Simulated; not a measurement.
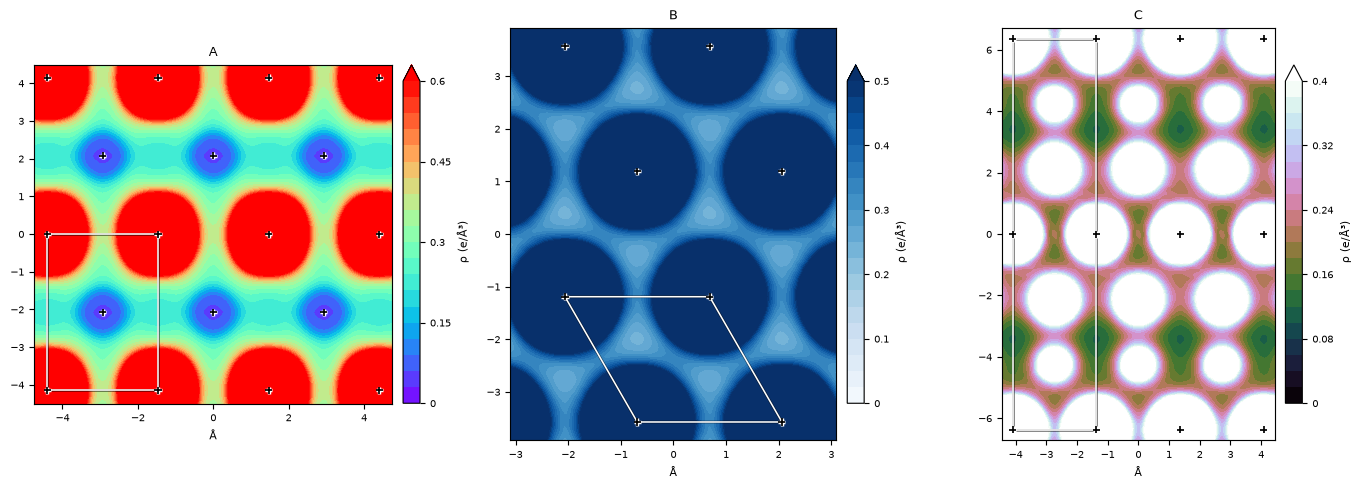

The valence pseudo-density of 3 systems, each on a plane through atoms (crosses mark nuclei in the plane).

All numbers below come from Kohn-Sham DFT of a periodic cell, PBE0, built-in PAW.

System 1: AlIr, the (11̄0) plane of the conventional cell. Space group Pm-3m; a cell that goes back to a database of computed crystals (as listed there, or changed since), not necessarily the ambient phase; computed pressure about 16 GPa in this cell.

System 2: CuPd, the (010) plane of the conventional cell. Space group R-3m; a cell that goes back to a database of computed crystals (as listed there, or changed since), not necessarily the ambient phase.

```
Pd Cu
1.0
     2.72710    0.00000    0.00000
    -1.36355    2.36173    0.00000
     0.00000    0.00000   12.74069
Pd Cu
3 3
Direct
  0.33333 0.66667 0.16667
  0.00000 0.00000 0.50000
  0.66667 0.33333 0.83333
  0.00000 0.00000 0.00000
  0.66667 0.33333 0.33333
  0.33333 0.66667 0.66667
```

System 3: Rh, the (001) plane of the conventional cell. Space group P6₃/mmc; a cell that goes back to a database of computed crystals (as listed there, or changed since), not necessarily the ambient phase; computed pressure about −19 GPa in this cell.

```
Rh
1.0
     2.74907    0.00000    0.00000
    -1.37453    2.38076    0.00000
     0.00000    0.00000    4.45782
Rh
2
Direct
  0.33333 0.66667 0.25000
  0.66667 0.33333 0.75000
```

Which map belongs to which system?

Panel A is system 1, AlIr: the plane holds Ir and Al. Al–Ir (2.54 Å): ρ at the midpoint is about 0.44 e/Å³. Panel B is system 3, Rh: the plane holds Rh. Rh–Rh (2.75 Å): ρ at the midpoint is about 0.33 e/Å³. Panel C is system 2, CuPd: the plane holds Pd and Cu. Pd–Pd (2.73 Å): the density is about 0.31 e/Å³ at the midpoint.

Cost: 3 timed runs behind this (PBE0 single point; inputs of 2 atoms) took 9.2 s to 1.8 min of wall time each, on 2 threads of AMD EPYC 7R13 (Zen 3) or Arm Neoverse V1, plus one NVIDIA H100 GPU for 2 of the runs. The hosts were shared with other jobs. The program was a development build.
